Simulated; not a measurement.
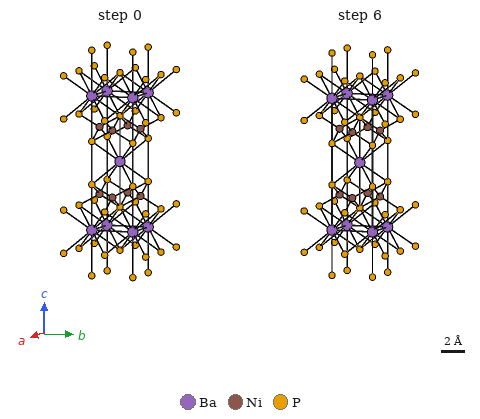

The structure of solid BaNi2P2 (set up in I4/mmm) before (left) and after (right) a relaxation, at one scale.

Style: ball-and-stick. Shown: the conventional cell (2 times the calculation's cell), slightly off an axis. Lengths and directions refer to the drawn axes.

Method: DFT PBEsol, scalar-relativistic, plane waves, PAW.

Input
```yaml
crystal:
  lattice:
    - [-1.9547469421, 1.9547469421, 6.041130156]
    - [1.9547469421, -1.9547469421, 6.041130156]
    - [1.9547469421, 1.9547469421, -6.041130156]
  atoms:
    - { symbol: Ba, position: [0.0, 0.0, 0.0] }
    - { symbol: Ni, position: [0.75, 0.25, 0.5] }
    - { symbol: Ni, position: [0.25, 0.75, 0.5] }
    - { symbol: P, position: [0.66077013, 0.66077013, 0.0] }
    - { symbol: P, position: [0.33922987, 0.33922987, 0.0] }
basis:
  ecutwfc: 420
kpoints:
  mp_grid: { grid: [12, 12, 12] }
hamiltonian:
  xc: pbesol
scf:
  occupations: { method: gaussian, width: 0.1 }
output:
  forces: true
  stress: true
  eigenvalues: true
relax:
  adjacent_minimum: "off"
  f_tol: 0.005
  max_steps: 80
  cell: { stress_tol: 0.05 }
```

Command:
```bash
dft run input.yaml --threads 2 --pin off --max-ram 5120MiB --backend cpu --events-out ev --progress --plain --runs-dir out
```

Question: Describe what moved and what it gained.

Answer: After 5 accepted moves (6 points after the start) the energy has fallen by 9.4 meV per atom. The largest force component goes from 0.13 to under 0.0001 eV/Å. Pressure: −3.04 GPa at the start and 0.00 GPa at the end. The SCF was repeated once at an unchanged geometry on a basis and grid sized afresh for the cell, which shifted the energy by 0.1 meV per atom at most. The largest moves relative to the cell, 0.047 Å, are those of P4 and P5. P4 goes along −c. Ni and Ba stay in place. The volume changes by −4.4 %, with a = b 3.909 → 3.858 Å (−1.3 %), c 12.082 → 11.859 Å (−1.8 %). Among the contacts that change: Ba1–P4 3.379 → 3.302 Å, Ba1–P4 (another image) 4.099 → 4.070 Å, Ni2–P4 2.232 → 2.223 Å. The space group stays I4/mmm (No. 139). Cost: 44 s on 2 threads of AMD EPYC 9R45 96-Core Processor (Zen 5), on a shared host, peak memory 0.73 GiB.

Limits of the set-up: an element that often carries a moment was run without spin polarisation.
